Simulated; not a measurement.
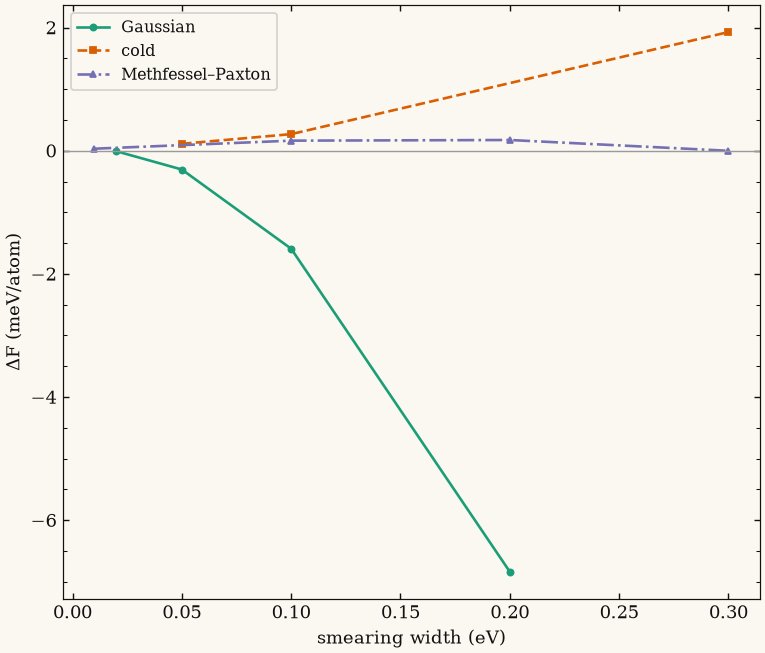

Free energy against smearing width for several smearing schemes.
- system: TiAl₃ (Pmm2, 4 atoms in the cell)
- method: DFT PBE, scalar-relativistic, plane waves, PAW; cutoff 420 eV, 14×10×10 k-mesh
ΔF is counted from the tetrahedron result.

Q: How far does each scheme shift the free energy at its largest width?

A: Gaussian smearing: −6.8 meV/atom at 0.2 eV. Cold smearing: 1.9 meV/atom at 0.3 eV. Methfessel–Paxton smearing: within 1 meV/atom of zero at 0.3 eV. Plain smearing lowers the free energy by a term of second order in the width; Methfessel–Paxton and cold smearing are built to cancel that term.

Cost: 12 timed runs behind this (PBE single point; inputs of 4 atoms) took 46 to 64 s of wall time each (median 49 s), on one thread of AMD EPYC (Zen 3). The hosts were shared, so the times are rough. The program was a development build.
